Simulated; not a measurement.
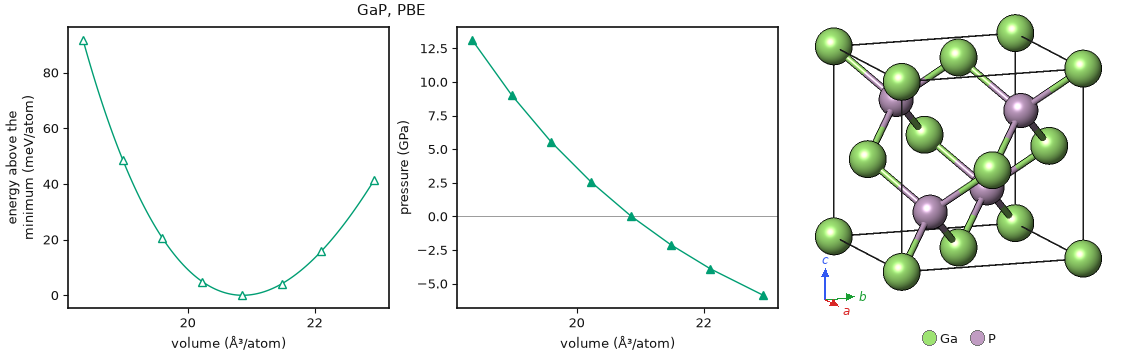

The picture above shows the energy above the minimum and pressure against volume for GaP, space group F-43m (No. 216). The conventional cell is drawn beside the plot.

Cell as given: a = 3.893 Å, b = 3.893 Å, c = 3.893 Å, α = 60.00°, β = 60.00°, γ = 60.00°; 2 atoms.

Method: third-order Birch-Murnaghan fit to density functional energies at scaled volumes of the given relaxed cell, shape and atoms relaxed at each volume (as far as symmetry leaves them free); energies count from the fitted minimum; plane waves with PAW datasets, Γ-centred k mesh. Level: PBE, no spin polarisation.

```tsv
setting	value
wave cutoff	420 eV
k mesh	8×8×8
occupations	Gaussian
smearing width	0.02 eV
```

Give the fitted equation-of-state parameters.

A third-order Birch–Murnaghan fit gives V0 = 20.87 Å³/atom, B0 = 76.7 GPa and B′ = 4.5.

What does the pressure do across the range?

It falls from 13.14 GPa at volume 18.352 Å³/atom to −5.86 GPa at 22.940 Å³/atom, and changes sign near 20.87 Å³/atom.

Wall time of the runs with 2 atoms in the input, where recorded: PBE single point (7 runs), 1.4 to 2 s each; PBE cell relaxation, 6.5 s. They ran on one thread of Arm Neoverse V2. Each time covers all that its run computed. The hosts were shared with other jobs. The program was a development build.
